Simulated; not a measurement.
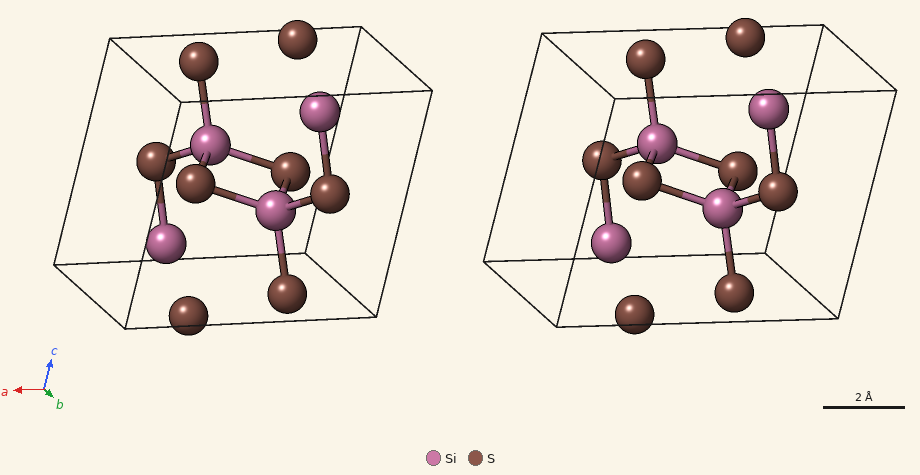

Two geometries of solid SiS2 (set up in P2_1/c), drawn at one scale. One is the start of a relaxation, the other its converged end. The picture is a ball-and-stick view of the cell of the calculation, seen from a free direction.

The calculation used DFT PBE, scalar-relativistic, plane waves, PAW. (plane-wave cutoff 420 eV; k-point mesh 4 × 4 × 4; occupations gaussian; smearing width 0.02 eV; no spin polarisation; cell and atoms relaxed; force threshold 0.01 eV/Å; at most 80 steps)

**Which one is relaxed?**

The right one is the relaxed one. The largest moves relative to the cell, 0.18 Å, are those of S atoms. Largest moves by element: S 0.18 Å, Si 0.09 Å. The volume changes by +16.2 %, with a 6.424 → 7.201 Å (+12.1 %), b 7.947 → 8.145 Å (+2.5 %), c 5.880 → 5.934 Å (+0.9 %), β 104.1° → 103.6°. Among the contacts that change: S–Si 2.139 → 2.158 Å, S–Si 2.127 → 2.144 Å. The space group stays P2_1/c (No. 14). The energy falls by 9.3 meV per atom in 9 accepted moves (11 points after the start). Largest force component: 0.29 eV/Å at the start, 0.0069 eV/Å at the end. The pressure goes from 2.07 to −0.01 GPa. At 2 points the geometry stayed and the basis and grid were re-selected for the new cell (energy shift of 0.6 meV per atom at most each time).

Limits of the set-up: layers or molecules are held without a dispersion correction, so any spacing between them is unreliable.

A run of the PBE cell relaxation behind this (12 atoms in its input) took 6.9 min on one thread of Arm Neoverse V1, with a peak memory of 0.68 GiB. The command was `dft run input.yaml --threads 1 --pin off --max-ram 2560MiB --backend cpu --events-out ev --progress --plain --runs-dir out`. The host was shared, so the time is rough. The program was a development build.
